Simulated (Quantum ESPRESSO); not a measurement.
# Electronic-structure run, with input and output: AlGaP2 (part 2 of 2)

AlGaP2 (P-4m2, 4 atoms in the cell); Kohn-Sham DFT of a periodic cell, r2SCAN, SG15 PBE 1.2, no spin polarisation (Quantum ESPRESSO 7.5); cutoff 1197.3 eV, 5×5×4 k-mesh, fermi-dirac of 0.05 eV. The structure derives from a Materials Project entry.

Geometry of the input (Å; fractional positions):
```
3.8655  0.0000  0.0000
0.0000  3.8655  0.0000
0.0000  0.0000  5.4556
Ga 0.0000  0.0000  0.0000
P  0.5000  0.0000  0.7496
P  0.0000  0.5000  0.2504
Al 0.5000  0.5000  0.5000
```

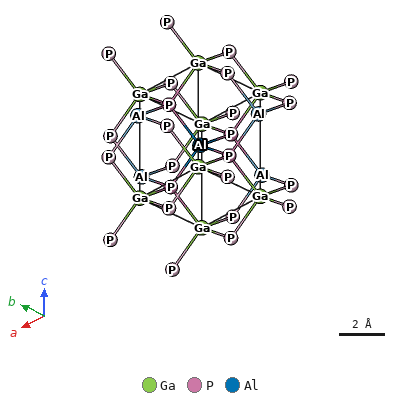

**Figure 1.** The structure (ball-and-stick view of the cell of the calculation, seen at an oblique angle; neighbours outside the cell are drawn fainter). An atom can appear more than once, as a periodic image.

The program's output, continued
```
   -99.6636 -58.8495 -58.8487 -58.8487  -7.4991  -7.3731  -7.3731  -7.3151
    -7.2745  -5.6012  -3.7512   1.4274   4.4736   4.4736   5.4195   6.1661
     6.1661   8.7541   9.6830  10.6060  11.0906  12.1915  12.1915  15.0786
    16.4742

          k = 0.0000 0.0000-0.3880 (  7662 PWs)   bands (ev):

   -99.6636 -58.8495 -58.8487 -58.8487  -7.5049  -7.3735  -7.3735  -7.3142
    -7.2745  -5.0506  -4.6096   2.8945   3.8153   5.0350   5.0350   5.3449
     5.3449   9.2958   9.7144  11.0355  11.0815  13.7624  13.7624  14.5512
    14.5512

          k = 0.0000 0.2190 0.0000 (  7664 PWs)   bands (ev):

   -99.6636 -58.8495 -58.8488 -58.8487  -7.4817  -7.3982  -7.3717  -7.3096
    -7.2798  -5.5192  -3.0766   0.6304   3.1758   4.5004   4.8520   5.8981
     6.6000   9.1363  10.4489  11.2783  11.5456  11.6151  12.6155  15.2333
    16.0878

          k = 0.0000 0.2190 0.1940 (  7652 PWs)   bands (ev):

   -99.6636 -58.8495 -58.8488 -58.8487  -7.4877  -7.3977  -7.3721  -7.3082
    -7.2798  -5.2803  -3.6099   1.1461   3.5699   3.9033   4.7238   6.1763
     6.2919   9.3504  10.0572  11.5440  11.9004  12.0865  13.2410  14.4783
    14.8438

          k = 0.0000 0.2190-0.3880 (  7670 PWs)   bands (ev):

   -99.6636 -58.8495 -58.8488 -58.8487  -7.4931  -7.3973  -7.3724  -7.3070
    -7.2798  -4.7713  -4.3583   1.9563   2.5856   5.1541   5.2126   5.2305
     5.4930   9.8242  10.4870  11.6983  12.1567  12.8031  12.9455  13.2521
    13.5866

          k = 0.0000 0.2190-0.1940 (  7652 PWs)   bands (ev):

   -99.6636 -58.8495 -58.8488 -58.8487  -7.4877  -7.3977  -7.3721  -7.3082
    -7.2798  -5.2803  -3.6099   1.1461   3.5699   3.9033   4.7238   6.1763
     6.2919   9.3504  10.0572  11.5440  11.9004  12.0865  13.2410  14.4783
    14.8438

          k = 0.0000 0.4381 0.0000 (  7664 PWs)   bands (ev):

   -99.6636 -58.8494 -58.8489 -58.8487  -7.4706  -7.4280  -7.3701  -7.2984
    -7.2885  -4.6242  -3.5160   0.9929   2.6483   3.0161   4.2716   5.2198
     6.0696  10.0081  10.8616  12.4168  12.5102  13.2116  13.9029  13.9796
    14.2491

          k = 0.0000 0.4381 0.1940 (  7669 PWs)   bands (ev):

   -99.6636 -58.8494 -58.8489 -58.8487  -7.4751  -7.4279  -7.3704  -7.2969
    -7.2884  -4.4611  -3.6158   0.5491   1.7028   4.1154   5.3454   5.3550
     5.9737   9.6071  10.4168  12.0154  12.0421  12.1896  13.0063  14.8894
    15.4339

          k = 0.0000 0.4381-0.3880 (  7630 PWs)   bands (ev):

   -99.6636 -58.8494 -58.8489 -58.8487  -7.4795  -7.4278  -7.3707  -7.2953
    -7.2884  -4.1835  -3.8395   0.3859   1.0257   5.5679   5.6179   5.7061
     5.7479   8.9190  10.1382  11.6538  11.7935  11.9737  12.3305  15.4521
    15.6821

          k = 0.0000 0.4381-0.1940 (  7669 PWs)   bands (ev):

   -99.6636 -58.8494 -58.8489 -58.8487  -7.4751  -7.4279  -7.3704  -7.2969
    -7.2884  -4.4611  -3.6158   0.5491   1.7028   4.1154   5.3454   5.3550
     5.9737   9.6071  10.4168  12.0154  12.0421  12.1896  13.0063  14.8894
    15.4339

          k = 0.2190 0.0000 0.0000 (  7664 PWs)   bands (ev):

   -99.6636 -58.8495 -58.8488 -58.8487  -7.4817  -7.3982  -7.3717  -7.3096
    -7.2798  -5.5192  -3.0766   0.6304   3.1758   4.5004   4.8520   5.8981
     6.6000   9.1363  10.4489  11.2783  11.5456  11.6151  12.6155  15.2333
    16.0878

          k = 0.2190 0.0000 0.1940 (  7652 PWs)   bands (ev):

   -99.6636 -58.8495 -58.8488 -58.8487  -7.4877  -7.3977  -7.3721  -7.3082
    -7.2798  -5.2803  -3.6099   1.1461   3.5699   3.9033   4.7238   6.1763
     6.2919   9.3504  10.0572  11.5440  11.9004  12.0865  13.2410  14.4783
    14.8440

          k = 0.2190 0.0000-0.3880 (  7670 PWs)   bands (ev):

   -99.6636 -58.8495 -58.8488 -58.8487  -7.4931  -7.3973  -7.3724  -7.3070
    -7.2798  -4.7713  -4.3583   1.9563   2.5856   5.1541   5.2126   5.2305
     5.4930   9.8242  10.4870  11.6983  12.1567  12.8031  12.9455  13.2521
    13.5866

          k = 0.2190 0.0000-0.1940 (  7652 PWs)   bands (ev):

   -99.6636 -58.8495 -58.8488 -58.8487  -7.4877  -7.3977  -7.3721  -7.3082
    -7.2798  -5.2803  -3.6099   1.1461   3.5699   3.9033   4.7238   6.1763
     6.2919   9.3504  10.0572  11.5440  11.9004  12.0865  13.2410  14.4783
    14.8438

          k = 0.2190 0.2190 0.0000 (  7669 PWs)   bands (ev):

   -99.6636 -58.8494 -58.8488 -58.8488  -7.4720  -7.4108  -7.3727  -7.3050
    -7.2862  -5.1926  -3.0202   0.7015   3.3377   3.5846   4.2300   5.5650
     5.5743   9.9049  11.0650  11.0686  12.0998  13.2059  13.3261  14.2362
    14.2394

          k = 0.2190 0.2190 0.1940 (  7669 PWs)   bands (ev):

   -99.6636 -58.8494 -58.8488 -58.8488  -7.4776  -7.4099  -7.3733  -7.3036
    -7.2860  -4.9676  -3.4579   1.0685   3.2273   3.3946   4.4947   4.9139
     6.0865  10.5597  11.3381  11.3724  12.2135  12.4119  12.9288  12.9974
    15.0516

          k = 0.2190 0.2190-0.3880 (  7648 PWs)   bands (ev):

   -99.6636 -58.8494 -58.8488 -58.8488  -7.4827  -7.4092  -7.3738  -7.3023
    -7.2859  -4.4925  -4.1172   1.6849   2.4076   3.8157   3.9815   5.7189
     5.8556  10.4303  11.1934  12.1796  12.3036  12.9609  13.0263  13.5969
    13.6079

          k = 0.2190 0.2190-0.1940 (  7669 PWs)   bands (ev):

   -99.6636 -58.8494 -58.8488 -58.8488  -7.4776  -7.4099  -7.3733  -7.3036
    -7.2860  -4.9676  -3.4579   1.0685   3.2273   3.3946   4.4947   4.9139
     6.0865  10.5597  11.3381  11.3724  12.2135  12.4119  12.9288  12.9974
    15.0516

          k = 0.2190 0.4381 0.0000 (  7680 PWs)   bands (ev):

   -99.6636 -58.8494 -58.8489 -58.8488  -7.4649  -7.4323  -7.3646  -7.2962
    -7.2954  -4.3237  -3.3163   0.8386   2.4210   3.2729   4.2146   4.4127
     5.0273   9.9179  10.7810  11.2632  12.1408  12.7064  13.4423  14.9097
    15.9237

          k = 0.2190 0.4381 0.1940 (  7676 PWs)   bands (ev):

   -99.6636 -58.8494 -58.8489 -58.8488  -7.4687  -7.4327  -7.3648  -7.2960
    -7.2941  -4.1696  -3.4097   0.6156   1.7919   3.4714   4.5299   4.8876
     5.1462   9.7681  10.4817  12.0342  12.4595  13.0879  13.6676  13.9880
    14.8468

          k = 0.2190 0.4381-0.3880 (  7676 PWs)   bands (ev):

   -99.6636 -58.8494 -58.8489 -58.8488  -7.4725  -7.4332  -7.3651  -7.2958
    -7.2928  -3.9017  -3.6234   0.5131   1.2619   3.9271   4.1170   5.3934
     5.4608  10.0811  10.7787  11.8731  11.9420  13.0066  13.2341  15.0234
    15.2300

          k = 0.2190 0.4381-0.1940 (  7676 PWs)   bands (ev):

   -99.6636 -58.8494 -58.8489 -58.8488  -7.4687  -7.4327  -7.3648  -7.2960
    -7.2941  -4.1696  -3.4097   0.6156   1.7919   3.4714   4.5299   4.8876
     5.1462   9.7681  10.4817  12.0342  12.4595  13.0879  13.6676  13.9880
    14.8468

          k = 0.2190-0.4381 0.0000 (  7680 PWs)   bands (ev):

   -99.6636 -58.8494 -58.8489 -58.8488  -7.4648  -7.4323  -7.3646  -7.2962
    -7.2954  -4.3237  -3.3163   0.8386   2.4210   3.2729   4.2146   4.4127
     5.0273   9.9179  10.7810  11.2632  12.1408  12.7064  13.4423  14.9097
    15.9236

          k = 0.2190-0.4381 0.1940 (  7676 PWs)   bands (ev):

   -99.6636 -58.8494 -58.8489 -58.8488  -7.4687  -7.4327  -7.3648  -7.2960
    -7.2941  -4.1696  -3.4097   0.6156   1.7919   3.4714   4.5299   4.8876
     5.1462   9.7681  10.4817  12.0342  12.4595  13.0879  13.6676  13.9880
    14.8469

          k = 0.2190-0.4381-0.3880 (  7676 PWs)   bands (ev):

   -99.6636 -58.8494 -58.8489 -58.8488  -7.4725  -7.4332  -7.3651  -7.2958
    -7.2928  -3.9017  -3.6234   0.5131   1.2619   3.9271   4.1170   5.3934
     5.4608  10.0811  10.7787  11.8731  11.9420  13.0066  13.2341  15.0234
    15.2300

          k = 0.2190-0.4381-0.1940 (  7676 PWs)   bands (ev):

   -99.6636 -58.8494 -58.8489 -58.8488  -7.4687  -7.4327  -7.3648  -7.2960
    -7.2941  -4.1696  -3.4097   0.6156   1.7919   3.4714   4.5299   4.8876
     5.1462   9.7681  10.4817  12.0342  12.4595  13.0879  13.6676  13.9880
    14.8468

          k = 0.2190-0.2190 0.0000 (  7669 PWs)   bands (ev):

   -99.6636 -58.8494 -58.8488 -58.8488  -7.4720  -7.4108  -7.3727  -7.3050
    -7.2862  -5.1926  -3.0202   0.7015   3.3377   3.5846   4.2300   5.5650
     5.5743   9.9049  11.0650  11.0686  12.0998  13.2059  13.3261  14.2362
    14.2394

          k = 0.2190-0.2190 0.1940 (  7669 PWs)   bands (ev):

   -99.6636 -58.8494 -58.8488 -58.8488  -7.4776  -7.4099  -7.3733  -7.3036
    -7.2860  -4.9676  -3.4579   1.0685   3.2273   3.3946   4.4947   4.9139
     6.0865  10.5597  11.3381  11.3724  12.2135  12.4119  12.9288  12.9974
    15.0516

          k = 0.2190-0.2190-0.3880 (  7648 PWs)   bands (ev):

   -99.6636 -58.8494 -58.8488 -58.8488  -7.4827  -7.4092  -7.3738  -7.3023
    -7.2859  -4.4925  -4.1172   1.6849   2.4076   3.8157   3.9815   5.7189
     5.8556  10.4303  11.1934  12.1796  12.3036  12.9609  13.0263  13.5969
    13.6079

          k = 0.2190-0.2190-0.1940 (  7669 PWs)   bands (ev):

   -99.6636 -58.8494 -58.8488 -58.8488  -7.4776  -7.4099  -7.3733  -7.3036
    -7.2860  -4.9676  -3.4579   1.0685   3.2273   3.3946   4.4947   4.9139
     6.0865  10.5597  11.3381  11.3724  12.2135  12.4119  12.9288  12.9974
    15.0516

          k = 0.4381 0.0000 0.0000 (  7664 PWs)   bands (ev):

   -99.6636 -58.8494 -58.8489 -58.8487  -7.4706  -7.4280  -7.3701  -7.2984
    -7.2885  -4.6242  -3.5160   0.9929   2.6483   3.0161   4.2716   5.2198
     6.0696  10.0081  10.8616  12.4168  12.5102  13.2116  13.9028  13.9795
    14.2488

          k = 0.4381 0.0000 0.1940 (  7669 PWs)   bands (ev):

   -99.6636 -58.8494 -58.8489 -58.8487  -7.4751  -7.4279  -7.3704  -7.2969
    -7.2884  -4.4611  -3.6158   0.5491   1.7028   4.1154   5.3454   5.3550
     5.9737   9.6071  10.4168  12.0154  12.0421  12.1896  13.0063  14.8894
    15.4339

          k = 0.4381 0.0000-0.3880 (  7630 PWs)   bands (ev):

   -99.6636 -58.8494 -58.8489 -58.8487  -7.4795  -7.4278  -7.3707  -7.2953
    -7.2884  -4.1835  -3.8395   0.3859   1.0257   5.5679   5.6179   5.7061
     5.7479   8.9190  10.1382  11.6538  11.7935  11.9737  12.3305  15.4521
    15.6821

          k = 0.4381 0.0000-0.1940 (  7669 PWs)   bands (ev):

   -99.6636 -58.8494 -58.8489 -58.8487  -7.4751  -7.4279  -7.3704  -7.2969
    -7.2884  -4.4611  -3.6158   0.5491   1.7028   4.1154   5.3454   5.3550
     5.9737   9.6071  10.4168  12.0154  12.0421  12.1896  13.0063  14.8894
    15.4341

          k = 0.4381 0.2190 0.0000 (  7680 PWs)   bands (ev):

   -99.6636 -58.8494 -58.8489 -58.8488  -7.4649  -7.4323  -7.3646  -7.2962
    -7.2954  -4.3237  -3.3163   0.8386   2.4210   3.2729   4.2146   4.4127
     5.0273   9.9179  10.7810  11.2632  12.1408  12.7064  13.4423  14.9097
    15.9236

          k = 0.4381 0.2190 0.1940 (  7676 PWs)   bands (ev):

   -99.6636 -58.8494 -58.8489 -58.8488  -7.4687  -7.4327  -7.3648  -7.2960
    -7.2941  -4.1696  -3.4097   0.6156   1.7919   3.4714   4.5299   4.8876
     5.1462   9.7681  10.4817  12.0342  12.4595  13.0879  13.6676  13.9880
    14.8469

          k = 0.4381 0.2190-0.3880 (  7676 PWs)   bands (ev):

   -99.6636 -58.8494 -58.8489 -58.8488  -7.4725  -7.4332  -7.3651  -7.2958
    -7.2928  -3.9017  -3.6234   0.5131   1.2619   3.9271   4.1170   5.3934
     5.4608  10.0811  10.7787  11.8731  11.9420  13.0066  13.2341  15.0235
    15.2300

          k = 0.4381 0.2190-0.1940 (  7676 PWs)   bands (ev):

   -99.6636 -58.8494 -58.8489 -58.8488  -7.4687  -7.4327  -7.3648  -7.2960
    -7.2941  -4.1696  -3.4097   0.6156   1.7919   3.4714   4.5299   4.8876
     5.1462   9.7681  10.4817  12.0342  12.4595  13.0879  13.6676  13.9880
    14.8468

          k = 0.4381 0.4381 0.0000 (  7690 PWs)   bands (ev):

   -99.6636 -58.8494 -58.8489 -58.8489  -7.4575  -7.4514  -7.3424  -7.3081
    -7.2897  -3.5724  -3.0622   0.2314   1.4992   3.8791   3.9579   4.4061
     4.4166   8.6729   9.2593   9.3938  10.3290  16.5109  16.6893  16.8771
    16.9932

          k = 0.4381 0.4381 0.1940 (  7689 PWs)   bands (ev):

   -99.6636 -58.8494 -58.8489 -58.8489  -7.4603  -7.4528  -7.3425  -7.3078
    -7.2887  -3.4689  -3.0918   0.2968   1.4988   3.0474   3.7942   4.2397
     4.5629   9.2024   9.9627  10.5903  11.7636  14.3013  15.8673  16.0247
    16.8360

          k = 0.4381 0.4381-0.3880 (  7680 PWs)   bands (ev):

   -99.6636 -58.8494 -58.8489 -58.8489  -7.4630  -7.4544  -7.3425  -7.3074
    -7.2876  -3.2943  -3.1914   0.3605   1.4813   2.9578   3.0734   4.2946
     4.3524  10.8783  11.2060  12.5191  12.6399  13.1346  13.1471  14.8377
    14.9902

          k = 0.4381 0.4381-0.1940 (  7689 PWs)   bands (ev):

   -99.6636 -58.8494 -58.8489 -58.8489  -7.4603  -7.4528  -7.3425  -7.3078
    -7.2887  -3.4689  -3.0918   0.2968   1.4988   3.0474   3.7942   4.2398
     4.5629   9.2024   9.9627  10.5903  11.7636  14.3013  15.8672  16.0247
    16.8359

          k = 0.4381-0.4381 0.0000 (  7690 PWs)   bands (ev):

   -99.6636 -58.8494 -58.8489 -58.8489  -7.4575  -7.4514  -7.3424  -7.3081
    -7.2897  -3.5724  -3.0622   0.2314   1.4992   3.8791   3.9579   4.4061
     4.4166   8.6729   9.2593   9.3938  10.3290  16.5109  16.6893  16.8771
    16.9933

          k = 0.4381-0.4381 0.1940 (  7689 PWs)   bands (ev):

   -99.6636 -58.8494 -58.8489 -58.8489  -7.4603  -7.4529  -7.3425  -7.3078
    -7.2887  -3.4689  -3.0918   0.2968   1.4988   3.0474   3.7942   4.2398
     4.5629   9.2024   9.9627  10.5903  11.7636  14.3013  15.8673  16.0247
    16.8372

          k = 0.4381-0.4381-0.3880 (  7680 PWs)   bands (ev):

   -99.6636 -58.8494 -58.8489 -58.8489  -7.4630  -7.4544  -7.3425  -7.3074
    -7.2876  -3.2943  -3.1914   0.3605   1.4813   2.9578   3.0734   4.2946
     4.3524  10.8783  11.2060  12.5191  12.6399  13.1346  13.1471  14.8377
    14.9902

          k = 0.4381-0.4381-0.1940 (  7689 PWs)   bands (ev):

   -99.6636 -58.8494 -58.8489 -58.8489  -7.4603  -7.4529  -7.3425  -7.3078
    -7.2887  -3.4689  -3.0918   0.2968   1.4988   3.0474   3.7942   4.2397
     4.5629   9.2024   9.9627  10.5903  11.7636  14.3013  15.8672  16.0247
    16.8359

          k = 0.4381-0.2190 0.0000 (  7680 PWs)   bands (ev):

   -99.6636 -58.8494 -58.8489 -58.8488  -7.4649  -7.4323  -7.3646  -7.2962
    -7.2954  -4.3237  -3.3163   0.8386   2.4210   3.2729   4.2146   4.4127
     5.0273   9.9179  10.7810  11.2632  12.1408  12.7064  13.4423  14.9097
    15.9239

          k = 0.4381-0.2190 0.1940 (  7676 PWs)   bands (ev):

   -99.6636 -58.8494 -58.8489 -58.8488  -7.4687  -7.4327  -7.3648  -7.2960
    -7.2941  -4.1696  -3.4097   0.6156   1.7919   3.4714   4.5299   4.8876
     5.1462   9.7681  10.4817  12.0342  12.4595  13.0879  13.6676  13.9880
    14.8469

          k = 0.4381-0.2190-0.3880 (  7676 PWs)   bands (ev):

   -99.6636 -58.8494 -58.8489 -58.8488  -7.4725  -7.4332  -7.3651  -7.2958
    -7.2928  -3.9017  -3.6234   0.5131   1.2619   3.9271   4.1170   5.3934
     5.4608  10.0811  10.7787  11.8731  11.9420  13.0066  13.2341  15.0234
    15.2300

          k = 0.4381-0.2190-0.1940 (  7676 PWs)   bands (ev):

   -99.6636 -58.8494 -58.8489 -58.8488  -7.4687  -7.4327  -7.3648  -7.2960
    -7.2941  -4.1696  -3.4097   0.6156   1.7919   3.4714   4.5299   4.8876
     5.1462   9.7681  10.4817  12.0342  12.4595  13.0879  13.6676  13.9880
    14.8468

     the Fermi energy is     7.6838 ev

!    total energy              =    -295.16696245 Ry
     estimated scf accuracy    <          4.2E-09 Ry
     smearing contrib. (-TS)   =      -0.00000000 Ry
     internal energy E=F+TS    =    -295.16696245 Ry

     The total energy is F=E-TS. E is the sum of the following terms:
     one-electron contribution =    -183.20131554 Ry
     hartree contribution      =      96.64503707 Ry
     xc contribution           =     -39.41023255 Ry
     ewald contribution        =    -169.20045142 Ry

     convergence has been achieved in  10 iterations

     Forces acting on atoms (cartesian axes, Ry/au):

     atom    1 type  1   force =     0.00000045    0.00000389    0.00000253
     atom    2 type  2   force =    -0.00000039   -0.00000135    0.00605844
     atom    3 type  2   force =     0.00000014   -0.00000161   -0.00606045
     atom    4 type  3   force =    -0.00000020   -0.00000094   -0.00000052

     Total force =     0.008569     Total SCF correction =     0.000032

     Computing stress (Cartesian axis) and pressure

          total   stress  (Ry/bohr**3)                   (kbar)     P=       -2.15
  -0.00000872   0.00000000   0.00000000           -1.28        0.00        0.00
   0.00000000  -0.00000871   0.00000001            0.00       -1.28        0.00
   0.00000000   0.00000001  -0.00002646            0.00        0.00       -3.89

=------------------------------------------------------------------------------=
   JOB DONE.
=------------------------------------------------------------------------------=
```

Results in brief

```csv
quantity,value
outcome,converged
space group (tolerance 0.01 Å),P-4m2 (115)
electrons treated,34
free energy,−4015.9511 eV
Fermi energy,7.684 eV
gap on the k-point mesh,1.94 eV
gap on the band path,1.84 eV
pressure,−0.22 GPa
largest force (length of the vector),0.156 eV/Å
hardware,"2 threads of Intel Xeon @ 2.90GHz (Ice Lake), 128 GiB of memory available, shared host"
wall time,12 min (CPU time 24 min)
peak memory,0.4 GiB
```

Notes

Further notes kept with the run: potentials made for another functional. Notes on the run: negative rho. Points of doubt noted for this run: potentials made for another functional.
